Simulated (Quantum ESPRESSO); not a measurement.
# Energy of Bi2TeSe2 along an even scaling of the cell

System: Bi2TeSe2 (5 atoms in the cell).
Method: Kohn-Sham DFT of a periodic cell, LDA, PseudoDojo 0.4.1 SR LDA standard, no spin polarisation (Quantum ESPRESSO 7.5).

The 7 runs differ only in the geometry, by an even scaling of the cell at fixed fractional positions. The structure derives from an entry of the Crystallography Open Database.

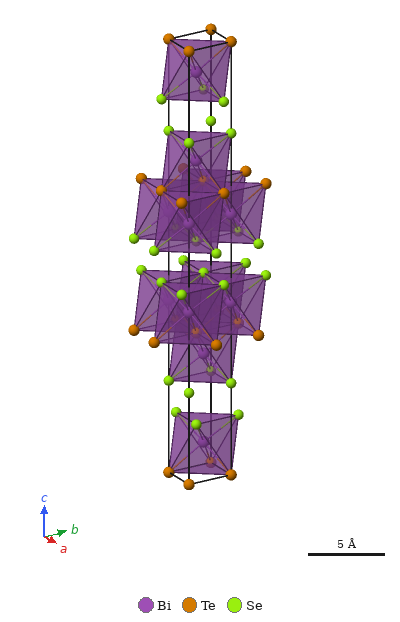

Figure 1. The structure of run 4 (polyhedral view of the cell 3 times as large as that of the calculation, set on its symmetry axes, seen slightly off an axis; polyhedra are completed across the faces of the cell).

**Input of run 4**
```
&CONTROL
  calculation = 'scf'
  prefix = 'pwscf'
  outdir = './tmp'
  pseudo_dir = './pseudo'
  tprnfor = .true.
  tstress = .true.
  disk_io = 'nowf'
/
&SYSTEM
  ibrav = 0
  nat = 5
  ntyp = 3
  ecutwfc = 86
  nbnd = 51
  occupations = 'smearing'
  smearing = 'fd'
  degauss = 0.00367493
/
&ELECTRONS
  conv_thr = 1d-09
  electron_maxstep = 120
  mixing_beta = 0.5
/
ATOMIC_SPECIES
Bi   208.9804 Bi.upf
Te   127.6000 Te.upf
Se    78.9710 Se.upf
CELL_PARAMETERS angstrom
   2.0915000000    1.2075280880    9.7123333333
  -2.0915000000    1.2075280880    9.7123333333
   0.0000000000   -2.4150561760    9.7123333333
ATOMIC_POSITIONS crystal
Bi     0.6019400000    0.6019400000    0.6019400000
Bi     0.3980600000    0.3980600000    0.3980600000
Te     0.0000000000    0.0000000000    0.0000000000
Se     0.7884000000    0.7884000000    0.7884000000
Se     0.2116000000    0.2116000000    0.2116000000
K_POINTS automatic
4 4 4 0 0 0
```

Command:
```bash
OMP_NUM_THREADS=1 mpirun -n 2 pw.x -nk 2 -in pw.in > pw.out
```

Run 5 differs from it as follows:
```diff
-   2.0915000000    1.2075280880    9.7123333333
-  -2.0915000000    1.2075280880    9.7123333333
-   0.0000000000   -2.4150561760    9.7123333333
+   2.1053513970    1.2155251958    9.7766552961
+  -2.1053513970    1.2155251958    9.7766552961
+   0.0000000000   -2.4310503916    9.7766552961
```

**Results, with one run withheld**

| run | volume per atom (Å³) | free energy per atom, from the lowest run given (meV) | pressure (GPa) | gap on the mesh (eV) |
| --- | --- | --- | --- | --- |
| 1 | 27.669 | 28.22 | 4.97 | 0.36 |
| 2 | 28.257 | 13.09 | 3.27 | 0.37 |
| 3 | 28.846 | 3.89 | 1.75 | 0.39 |
| 4 | 29.435 | 0.00 | 0.38 | 0.40 |
| 5 | 30.023 | ? | ? | ? |
| 6 | 30.612 | 5.97 | −1.94 | 0.41 |
| 7 | 31.201 | 14.89 | −2.92 | 0.42 |

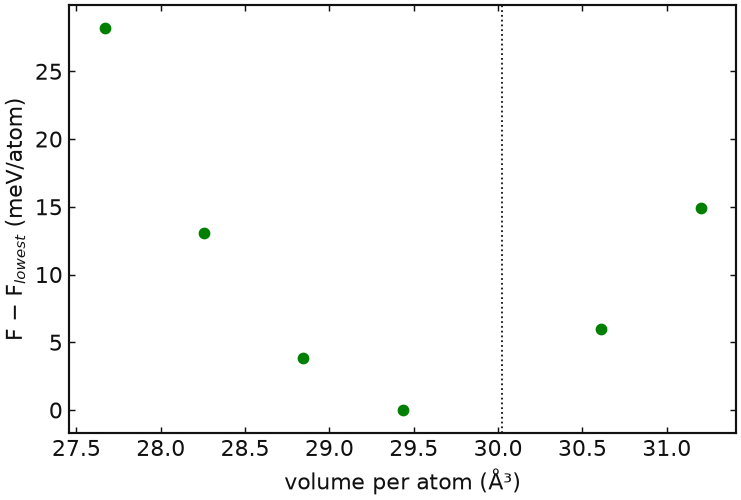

Figure 2. Free energy per atom of the runs given; the dotted line marks run 5.

What should run 5 give?

A cubic polynomial in V^(−2/3) (the Birch–Murnaghan form), fitted to the 6 runs given, misses them by under 0.01 meV per atom. With x = V^(−2/3) − 0.10523 Å⁻², it reads F = 0.47345 + 1820.8 x + 1.2042e+06 x² + 3.5036e+06 x³ (meV per atom). At run 5 it gives 0.86 meV per atom, and the run itself gives 0.86. The slope of the fit gives a pressure −dF/dV of −0.83 GPa there, and the run prints −0.84 GPa. The fit has its minimum at 29.614 Å³ per atom, where V d²F/dV² gives 62.8 GPa. Cell shape and fractional positions are held, so this is the stiffness under even scaling; the relaxed bulk modulus wasn't computed and can be far lower in a crystal of layers, chains or molecules like this one. The gap on the mesh goes, without turning, from 0.36 eV in run 1 to 0.42 eV in run 7; run 5 has 0.40 eV. These are gaps of this functional on this mesh, which can miss the band edges; they aren't the measured gap.

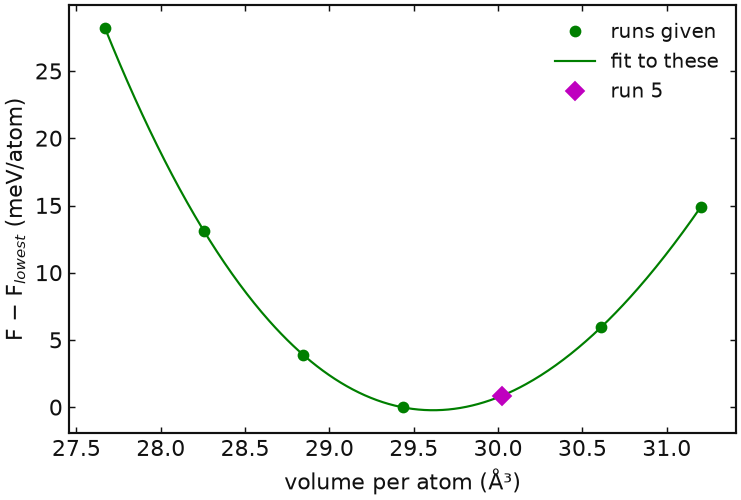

Figure 3. The fit and the withheld run.

**Some lines of the output (run 5)**
```
[...]
     total energy              =   -1021.57615539 Ry
     total energy              =   -1021.32762439 Ry
     total energy              =   -1021.74951197 Ry
     total energy              =   -1021.75279681 Ry
     total energy              =   -1021.75331742 Ry
     total energy              =   -1021.75333208 Ry
     total energy              =   -1021.75333543 Ry
     total energy              =   -1021.75333551 Ry
     total energy              =   -1021.75333558 Ry
     the Fermi energy is     9.2634 ev
!    total energy              =   -1021.75333559 Ry
     The total energy is F=E-TS. E is the sum of the following terms:
     Computing stress (Cartesian axis) and pressure
          total   stress  (Ry/bohr**3)                   (kbar)     P=       -8.42
```

Notes: Spin–orbit coupling is left out, which matters for Bi.

Run times: 7 timed runs behind this (LDA single point; inputs of 5 atoms) took 3.6 to 4 min of wall time each (median 3.9 min), on 2 MPI ranks of Intel Xeon 6975P-C (Granite Rapids). The hosts were shared with other jobs.
